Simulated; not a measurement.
```yaml
crystal:
  lattice:
    - [3.50036, 0.00000, 0.00000]
    - [-1.75018, 3.03140, 0.00000]
    - [0.00000, 0.00000, 31.34756]
  atoms:
    - { symbol: Cl, position: [0.33333, 0.66667, 0.45728] }
    - { symbol: Co, position: [0.66667, 0.33333, 0.50000] }
    - { symbol: Cl, position: [0.00000, 0.00000, 0.54272] }
```

Spin-polarised.

Theory: DFT PBE+D3(BJ), scalar-relativistic, plane waves, PAW.

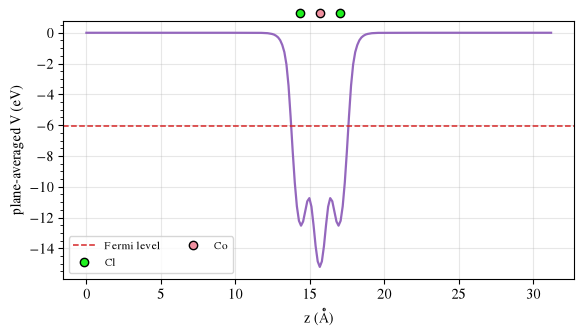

CoCl2 (slab). Plane average of the electrostatic potential (local pseudopotential plus Hartree) felt by an electron across the slab. Circles mark the heights of the atoms.

Q: How far above the Fermi level of the calculation is the vacuum level?

A: 6.1 eV. The slab has a gap, so the Fermi level lies inside it and this isn't a work function in the metallic sense.

Q: What are the slab's thickness and the vacuum gap?

A: The outermost nuclei are 2.7 Å apart, in 3 atomic planes; the empty part of the cell is 28.7 Å wide.

A run of the PBE+D3(BJ) cell relaxation behind this (3 atoms in its input) took 2.1 min on 2 threads of Intel Xeon at 2.5 GHz (Skylake/Cascade Lake), with a peak memory of 0.73 GiB. The host was shared with other jobs. The program was a development build.
